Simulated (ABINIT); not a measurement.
**Run report: Li3ClO, Bethe–Salpeter calculation (part 2 of 2)**

Continued. System: Li3ClO (Pm-3m, 5 atoms in the cell). Method: Kohn-Sham DFT of a periodic cell, LDA, PseudoDojo NC SR LDA v0.4.1 standard, BSE, no spin polarisation (ABINIT 10.8.3); cutoff 1142.88 eV, 4×4×4 k-mesh, fixed occupations. The structure derives from a Materials Project entry.

**Log, continued**
```
 cartesian forces (eV/Angstrom) at end:
    1     -0.00000000000000    -0.00000000000000    -0.00000000000000
    2     -0.00000000000000    -0.00000000000000    -0.00000000000000
    3     -0.00000000000000    -0.00000000000000    -0.00000000000000
    4     -0.00000000000000    -0.00000000000000    -0.00000000000000
    5     -0.00000000000000    -0.00000000000000    -0.00000000000000
 frms,max,avg= 0.0000000E+00 0.0000000E+00   0.000E+00  0.000E+00  0.000E+00 e/A
 length scales=  7.122523291500  7.122523291500  7.122523291500 bohr
              =  3.769077007431  3.769077007431  3.769077007431 angstroms
 Fermi (or HOMO) energy (hartree) =   0.06576   Average Vxc (hartree)=  -0.36917
 Eigenvalues (hartree) for nkpt=  10  k points:
 kpt#   1, nband= 11, wtk=  0.01563, kpt=  0.0000  0.0000  0.0000 (reduced coord)
  -1.48759   -1.48350   -1.48350   -0.49155   -0.45091   -0.05391   -0.05391   -0.05391
   0.04413    0.04413    0.04413
 prteigrs : prtvol=0 or 1, do not print more k-points.

--- !EnergyTerms
iteration_state     : {dtset: 1, }
comment             : Components of total free energy in Hartree
kinetic             :  3.23542118875661E+01
hartree             :  1.14370734295304E+01
xc                  : -1.35470974547909E+01
Ewald energy        : -3.51248064286990E+01
psp_core            :  1.40057949235599E+00
local_psp           : -3.71090706440180E+01
non_local_psp       : -1.39384015456847E+01
total_energy        : -5.45275112637400E+01
total_energy_eV     : -1.48376917002971E+03
band_energy         : -1.09248725316709E+01
...

 Cartesian components of stress tensor (hartree/bohr^3)
  sigma(1 1)= -4.01577623E-07  sigma(3 2)=  0.00000000E+00
  sigma(2 2)= -4.01577623E-07  sigma(3 1)=  0.00000000E+00
  sigma(3 3)= -4.01577623E-07  sigma(2 1)=  0.00000000E+00

-Cartesian components of stress tensor (GPa)         [Pressure=  1.1815E-02 GPa]
- sigma(1 1)= -1.18148216E-02  sigma(3 2)=  0.00000000E+00
- sigma(2 2)= -1.18148216E-02  sigma(3 1)=  0.00000000E+00
- sigma(3 3)= -1.18148216E-02  sigma(2 1)=  0.00000000E+00

================================================================================
== DATASET  2 ==================================================================

--- !DatasetInfo
iteration_state: {dtset: 2, }
dimensions: {natom: 5, nkpt: 64, mband: 20, nsppol: 1, nspinor: 1, nspden: 1, mpw: 4713, }
cutoff_energies: {ecut:  42.0, pawecutdg:  -1.0, }
electrons: {nelect:   2.20000000E+01, charge:   0.00000000E+00, occopt:   1.00000000E+00, tsmear:   1.00000000E-02, }
meta: {optdriver: 0, ionmov: 0, optcell: 0, iscf: -2, paral_kgb: 0, }
...

 mkfilename : getden/=0, take file _DEN from output of DATASET   1.

 Exchange-correlation functional for the present dataset will be:
  LDA: Perdew-Wang 92 LSD fit to Ceperley-Alder data - ixc=7
  J.P.Perdew and Y.Wang, PRB 45, 13244 (1992)

 Real(R)+Recip(G) space primitive vectors, cartesian coordinates (Bohr,Bohr^-1):
 R(1)=  7.1225233  0.0000000  0.0000000  G(1)=  0.1403997  0.0000000  0.0000000
 R(2)=  0.0000000  7.1225233  0.0000000  G(2)=  0.0000000  0.1403997  0.0000000
 R(3)=  0.0000000  0.0000000  7.1225233  G(3)=  0.0000000  0.0000000  0.1403997
 Unit cell volume ucvol=  3.6132801E+02 bohr^3
 Angles (23,13,12)=  9.00000000E+01  9.00000000E+01  9.00000000E+01 degrees

 getcut: wavevector=  0.0000  0.0000  0.0000  ngfft=  45  45  45
         ecut(hartree)=     42.000   => boxcut(ratio)=   2.11753
--------------------------------------------------------------------------------

================================================================================
 Non-SCF case, kpt    1 (  0.02750  0.05250  0.07750), residuals and eigenvalues=
  6.31E-13  4.75E-13  6.73E-13  4.68E-13  4.65E-13  6.51E-13  2.33E-13  3.60E-13
  3.01E-13  6.63E-13  3.76E-13  5.88E-13  4.58E-13  2.82E-13  6.57E-13  6.54E-13
  9.96E-12  4.66E-08  3.39E-08  7.95E-07
 -1.4875E+00 -1.4836E+00 -1.4835E+00 -4.9070E-01 -4.5201E-01 -5.5599E-02
 -5.3115E-02 -5.0725E-02  3.8433E-02  4.2972E-02  4.4525E-02  2.6689E-01
  3.1965E-01  3.2511E-01  4.7735E-01  4.8088E-01  4.9217E-01  5.1788E-01
  5.1939E-01  5.3756E-01
 prteigrs : prtvol=0 or 1, do not print more k-points.

--- !ResultsGS
iteration_state: {dtset: 2, }
comment   : Summary of ground state results
lattice_vectors:
- [  7.1225233,   0.0000000,   0.0000000, ]
- [  0.0000000,   7.1225233,   0.0000000, ]
- [  0.0000000,   0.0000000,   7.1225233, ]
lattice_lengths: [   7.12252,    7.12252,    7.12252, ]
lattice_angles: [ 90.000,  90.000,  90.000, ] # degrees, (23, 13, 12)
lattice_volume:   3.6132801E+02
convergence: {deltae:  0.000E+00, res2:  0.000E+00, residm:  9.990E-13, diffor:  0.000E+00, }
etotal    :  -5.45275113E+01
entropy   :   0.00000000E+00
fermie    :   6.57599758E-02
cartesian_stress_tensor: null
pressure_GPa: null
xred      :
- [  0.0000E+00,   0.0000E+00,   0.0000E+00, Cl]
- [  5.0000E-01,   5.0000E-01,   5.0000E-01,  O]
- [  5.0000E-01,   5.0000E-01,   0.0000E+00, Li]
- [  5.0000E-01,   0.0000E+00,   5.0000E-01, Li]
- [  0.0000E+00,   5.0000E-01,   5.0000E-01, Li]
cartesian_forces: null
force_length_stats: {min: null, max: null, mean: null, }
...

 Integrated electronic density in atomic spheres:
 ------------------------------------------------
 Atom  Sphere_radius  Integrated_density
    1        2.00000          5.06531979
    2        2.00000          6.23163116
    3        2.00000          2.40145499
    4        2.00000          2.40145499
    5        2.00000          2.40145499
================================================================================

 ----iterations are completed or convergence reached----

 Mean square residual over all n,k,spin=   50.390E-14; max=  99.901E-14
 reduced coordinates (array xred) for    5 atoms
       0.000000000000      0.000000000000      0.000000000000
       0.500000000000      0.500000000000      0.500000000000
       0.500000000000      0.500000000000      0.000000000000
       0.500000000000      0.000000000000      0.500000000000
       0.000000000000      0.500000000000      0.500000000000

 cartesian coordinates (angstrom) at end:
    1      0.00000000000000     0.00000000000000     0.00000000000000
    2      1.88453850371532     1.88453850371532     1.88453850371532
    3      1.88453850371532     1.88453850371532     0.00000000000000
    4      1.88453850371532     0.00000000000000     1.88453850371532
    5      0.00000000000000     1.88453850371532     1.88453850371532
 length scales=  7.122523291500  7.122523291500  7.122523291500 bohr
              =  3.769077007431  3.769077007431  3.769077007431 angstroms
 Eigenvalues (hartree) for nkpt=  64  k points:
 kpt#   1, nband= 20, wtk=  0.01563, kpt=  0.0275  0.0525  0.0775 (reduced coord)
  -1.48750   -1.48356   -1.48352   -0.49070   -0.45201   -0.05560   -0.05311   -0.05072
   0.03843    0.04297    0.04453    0.26689    0.31965    0.32511    0.47735    0.48088
   0.49217    0.51788    0.51939    0.53756
 prteigrs : prtvol=0 or 1, do not print more k-points.

================================================================================
== DATASET  3 ==================================================================

--- !DatasetInfo
iteration_state: {dtset: 3, }
dimensions: {natom: 5, nkpt: 64, mband: 14, nsppol: 1, nspinor: 1, nspden: 1, mpw: 2205, }
cutoff_energies: {ecut:  25.0, pawecutdg:  -1.0, }
electrons: {nelect:   2.20000000E+01, charge:   0.00000000E+00, occopt:   1.00000000E+00, tsmear:   1.00000000E-02, }
meta: {optdriver: 99, bs_calctype: 1, bs_algorithm: 1, }
...

 mkfilename : getwfk/=0, take file _WFK from output of DATASET   2.

 mkfilename : getden/=0, take file _DEN from output of DATASET   1.

 Exchange-correlation functional for the present dataset will be:
  LDA: Perdew-Wang 92 LSD fit to Ceperley-Alder data - ixc=7
  J.P.Perdew and Y.Wang, PRB 45, 13244 (1992)

 Exciton: Calculation of dielectric properties by solving the Bethe-Salpeter equation
 in frequency domain and reciprocal space on a transitions basis set.
 Based on a program developed by L. Reining, V. Olevano, F. Sottile,
 S. Albrecht, and G. Onida. Incorporated in ABINIT by M. Giantomassi.

 Real(R)+Recip(G) space primitive vectors, cartesian coordinates (Bohr,Bohr^-1):
 R(1)=  7.1225233  0.0000000  0.0000000  G(1)=  0.1403997  0.0000000  0.0000000
 R(2)=  0.0000000  7.1225233  0.0000000  G(2)=  0.0000000  0.1403997  0.0000000
 R(3)=  0.0000000  0.0000000  7.1225233  G(3)=  0.0000000  0.0000000  0.1403997
 Unit cell volume ucvol=  3.6132801E+02 bohr^3
 Angles (23,13,12)=  9.00000000E+01  9.00000000E+01  9.00000000E+01 degrees

--- Pseudopotential description ------------------------------------------------
- pspini: atom type   1  psp file is ./Cl.upf
  17.00000   7.00000  180309                  znucl, zion, pspdat
12 -1012 2 -1 1016                            pspcod,pspxc,lmax,lloc,mmax
     nproj     2     2     2

- pspini: atom type   2  psp file is ./O.upf
   8.00000   6.00000  201201                  znucl, zion, pspdat
12 -1012 2 -1 926                             pspcod,pspxc,lmax,lloc,mmax
     nproj     2     2     1

- pspini: atom type   3  psp file is ./Li.upf
   3.00000   3.00000  180309                  znucl, zion, pspdat
12 -1012 1 -1 1944                            pspcod,pspxc,lmax,lloc,mmax
     nproj     2     2     0

--------------------------------------------------------------------------------

 ==== K-mesh for the wavefunctions ====
 Number of points in the irreducible wedge :    64
 Reduced coordinates and weights :

     1)     2.75000000E-02  5.25000000E-02  7.75000000E-02       0.01563
     2)     2.77500000E-01  5.25000000E-02  7.75000000E-02       0.01563
     3)    -4.72500000E-01  5.25000000E-02  7.75000000E-02       0.01563
     4)    -2.22500000E-01  5.25000000E-02  7.75000000E-02       0.01563
   [... 60 further points ...]

 Together with 48 symmetry operations and time-reversal symmetry
 yields    64 points in the full Brillouin Zone.

 ==== Q-mesh for the screening function ====
 Number of points in the irreducible wedge :    10
 Reduced coordinates and weights :

     1)     0.00000000E+00  0.00000000E+00  0.00000000E+00       0.01563
     2)     2.50000000E-01  0.00000000E+00  0.00000000E+00       0.09375
     3)     5.00000000E-01  0.00000000E+00  0.00000000E+00       0.04688
     4)     2.50000000E-01  2.50000000E-01  0.00000000E+00       0.18750
     5)     5.00000000E-01  2.50000000E-01  0.00000000E+00       0.18750
     6)     5.00000000E-01  5.00000000E-01  0.00000000E+00       0.04688
     7)     2.50000000E-01  2.50000000E-01  2.50000000E-01       0.12500
     8)     5.00000000E-01  2.50000000E-01  2.50000000E-01       0.18750
     9)     5.00000000E-01  5.00000000E-01  2.50000000E-01       0.09375
    10)     5.00000000E-01  5.00000000E-01  5.00000000E-01       0.01563

 Together with 48 symmetry operations and time-reversal symmetry
 yields    64 points in the full Brillouin Zone.

 vcoul_init : cutoff-mode = AUXILIARY_FUNCTION
 q-points for optical limit:   1
     1)      0.000010    0.000020    0.000030
 setmesh: FFT mesh size selected  =    24x   24x   24
          total number of points  =        13824

 ==== Fundamental parameters for the solution of the Bethe-Salpeter equation: ====
 Algorithm: Direct diagonalization.
 Dimension of the v, W matrices,  npweps  = 81
 Cutoff for the wavefunctions,    npwwfn  = 2109
 Number of k-points in the IBZ,   nkibz   = 64
 Highest empty band included,     nband   = 14
 === Spin UP ===
 Number of resonant transitions          576
 Lowest occupied state                   9
 Highest occupied state                  11
 Lowest unoccupied state                 12
 Highest unoccupied state                14
 Minimum frequency [eV]           Emin    =   0.00
 Maximum frequency [eV]           Emax    =  14.00
 Frequency step [eV]              dE      =   0.05
 Lorentzian broadening [eV]       eta     =   0.15
 RPA L0 with KS energies and KS wavefunctions
 Local fields effects (v term) included
 Excitonic effects (W term) included
 Only diagonal term W_GG included
 W is approximated with the model dielectric function
 Resonant-only calculation (Hermitian case)

 Calculating epsilon_Macro(q-->0,w), along the following directions:
 q = (  1.133585  0.000000  0.000000) [r.l.u.]
 q = (  0.000000  1.133585  0.000000) [r.l.u.]
 q = (  0.000000  0.000000  1.133585) [r.l.u.]
 q = (  1.133585  0.000000  0.000000) [r.l.u.]
 q = (  0.000000  1.133585  0.000000) [r.l.u.]
 q = (  0.000000  0.000000  1.133585) [r.l.u.]
 Number of electrons calculated from density =   21.9984; Expected =   22.0000
 average of density, n =  0.060882
 r_s =    1.5769
 omega_plasma =   23.8013 [eV]

 Direct diagonalization of the resonant excitonic Hamiltonian, Matrix size= 576
 Excitonic eigenvalues in eV up to n=   32
   4.05447   4.11940   4.14755   4.17365   4.20499   4.23541   4.54798   4.61752
   4.69359   4.74127   4.75681   4.85801   4.89491   4.94789   4.97341   5.03483
   5.06273   5.09517   5.12599   5.12954   5.15504   5.17057   5.18756   5.19658
   5.22134   5.23479   5.26449   5.32165   5.34406   5.37643   5.38847   5.41200

 First excitonic eigenvalue=    4.05 [eV]
 Last  excitonic eigenvalue=    9.68 [eV]

 GW  direct gap       4.90  0.00 [eV]
 EXC direct gap       4.05  0.00 [eV]
 EXC binding energy   0.84  0.00 [eV]

 Excitonic eigenvalues up to the GW energy gap [eV]
  1 (  4.05  0.00)
  2 (  4.12  0.00)
  3 (  4.15  0.00)
  4 (  4.17  0.00)
  5 (  4.20  0.00)
  6 (  4.24  0.00)
  7 (  4.55  0.00)
  8 (  4.62  0.00)
  9 (  4.69  0.00)
 10 (  4.74  0.00)
 11 (  4.76  0.00)
 12 (  4.86  0.00)
 13 (  4.89  0.00)

 Macroscopic dielectric function:
 omega [eV] <KS_RPA_nlf>  <GW_RPA_nlf>  <BSE>
   0.0000   2.0082   0.0000   2.0082   0.0000   2.3158  -0.0000
   0.0500   2.0083   0.0003   2.0083   0.0003   2.3159   0.0007
   0.1000   2.0084   0.0006   2.0084   0.0006   2.3163   0.0014
   0.1500   2.0087   0.0009   2.0087   0.0009   2.3168   0.0020
   0.2000   2.0090   0.0012   2.0090   0.0012   2.3176   0.0027
   0.2500   2.0095   0.0015   2.0095   0.0015   2.3186   0.0034
   0.3000   2.0100   0.0018   2.0100   0.0018   2.3199   0.0041
   0.3500   2.0107   0.0021   2.0107   0.0021   2.3214   0.0048
   0.4000   2.0114   0.0024   2.0114   0.0024   2.3231   0.0055
   0.4500   2.0123   0.0027   2.0123   0.0027   2.3250   0.0062

 Writing KS-RPA macroscopic dielectric function without local fields to file: runo_DS3_RPA_NLF_MDF
 Writing GW-RPA macroscopic dielectric function without local fields to file: runo_DS3_GW_NLF_MDF
 Writing EXC Macroscopic dielectric function to file: runo_DS3_EXC_MDF

== END DATASET(S) ==============================================================
================================================================================

 -outvars: echo values of variables after computation  --------
            acell      7.1225232915E+00  7.1225232915E+00  7.1225232915E+00 Bohr
           etotal1    -5.4527511264E+01
           etotal3     0.0000000000E+00
            fcart1    -0.0000000000E+00 -0.0000000000E+00 -0.0000000000E+00
                      -0.0000000000E+00 -0.0000000000E+00 -0.0000000000E+00
                      -0.0000000000E+00 -0.0000000000E+00 -0.0000000000E+00
                      -0.0000000000E+00 -0.0000000000E+00 -0.0000000000E+00
                      -0.0000000000E+00 -0.0000000000E+00 -0.0000000000E+00
            fcart3     0.0000000000E+00  0.0000000000E+00  0.0000000000E+00
                       0.0000000000E+00  0.0000000000E+00  0.0000000000E+00
                       0.0000000000E+00  0.0000000000E+00  0.0000000000E+00
                       0.0000000000E+00  0.0000000000E+00  0.0000000000E+00
                       0.0000000000E+00  0.0000000000E+00  0.0000000000E+00
           strten1    -4.0157762332E-07 -4.0157762332E-07 -4.0157762332E-07
                       0.0000000000E+00  0.0000000000E+00  0.0000000000E+00
           strten3     0.0000000000E+00  0.0000000000E+00  0.0000000000E+00
                       0.0000000000E+00  0.0000000000E+00  0.0000000000E+00
           xangst      0.0000000000E+00  0.0000000000E+00  0.0000000000E+00
                       1.8845385037E+00  1.8845385037E+00  1.8845385037E+00
                       1.8845385037E+00  1.8845385037E+00  0.0000000000E+00
                       1.8845385037E+00  0.0000000000E+00  1.8845385037E+00
                       0.0000000000E+00  1.8845385037E+00  1.8845385037E+00
             xred      0.0000000000E+00  0.0000000000E+00  0.0000000000E+00
                       5.0000000000E-01  5.0000000000E-01  5.0000000000E-01
                       5.0000000000E-01  5.0000000000E-01  0.0000000000E+00
                       5.0000000000E-01  0.0000000000E+00  5.0000000000E-01
                       0.0000000000E+00  5.0000000000E-01  5.0000000000E-01
 Calculation completed.
```

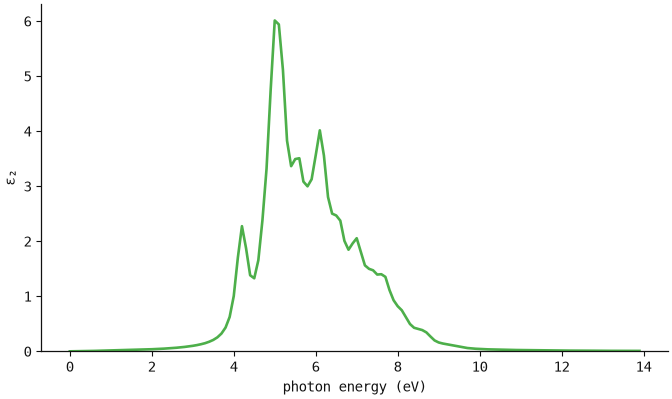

Figure 1. Imaginary part of the dielectric function (first component that the program prints). The highest peak, 6.0, lies at 5.00 eV.

The run was set up as follows.

**The input**
```
# Datasets
ndtset 3

# Pseudopotentials
pp_dirpath "./"
pseudos "Cl.upf, O.upf, Li.upf"

# Structure
acell 7.1225232915 7.1225232915 7.1225232915
rprim
     1.0000000000     0.0000000000     0.0000000000
     0.0000000000     1.0000000000     0.0000000000
     0.0000000000     0.0000000000     1.0000000000
ntypat 3
znucl 17 8 3
natom 5
typat 1 2 3 3 3
chkprim 0
chksymtnons 0
tolsym 1.0e-6
xred
            0.0            0.0            0.0
            1/2            1/2            1/2
            1/2            1/2            0.0
            1/2            0.0            1/2
            0.0            1/2            1/2

# Plane-wave basis
ecut 42.0
ecutsm 0.5

# k points
kptopt 1
ngkpt 4 4 4
nshiftk 1
shiftk 0.11 0.21 0.31
chksymbreak 0
istwfk *1

# Exchange and correlation
ixc 7

# Bands and occupations
occopt 1

# SCF cycle
nstep 80
diemac 6.0

# Output
iomode 3
prteig 0
prtebands 0

# Dataset 1: ground state
nband1 11
tolvrs1 1.0e-12
prtden1 1
prtwf1 0
ngkpt1 4 4 4
nshiftk1 1
shiftk1 0.0 0.0 0.0

# Dataset 2: empty bands at fixed density
iscf2 -2
getden2 1
nband2 20
nbdbuf2 4
tolwfr2 1.0e-12
nstep2 120
prtden2 0

# Dataset 3: Bethe-Salpeter equation, Tamm-Dancoff
optdriver3 99
getwfk3 2
getden3 1
bs_calctype3 1
mbpt_sciss3 0.0 eV
bs_exchange_term3 1
bs_coulomb_term3 20
mdf_epsinf3 3.28
bs_coupling3 0
bs_algorithm3 1
bs_loband3 9
nband3 14
ecutwfn3 25.0
ecuteps3 3.0
bs_freq_mesh3 0.0 14.0 0.05 eV
zcut3 0.15 eV
inclvkb3 2
```

Launch command:
```bash
abinit run.abi > log 2>&1
```

**Results in brief**

```json
{"quantity": "outcome", "value": "converged"}
{"quantity": "space group (tolerance 0.01 Å)", "value": "Pm-3m (221)"}
{"quantity": "electrons treated", "value": "22"}
{"quantity": "free energy", "value": "−1483.7692 eV"}
{"quantity": "Fermi energy", "value": "1.789 eV"}
{"quantity": "pressure", "value": "0.01 GPa"}
{"quantity": "largest force (length of the vector)", "value": "under 0.001 eV/Å"}
{"quantity": "hardware", "value": "1 thread of Intel Xeon (Granite Rapids), 32 GiB of memory available, shared host"}
```

**Notes**

Further notes kept with the run: Wrong value for nkref: nkref= 64 nkbz= 3072 nkbzmx =6144; Hacking the rottb tables!. Points of doubt noted for this run: k mesh coarse for spectra.
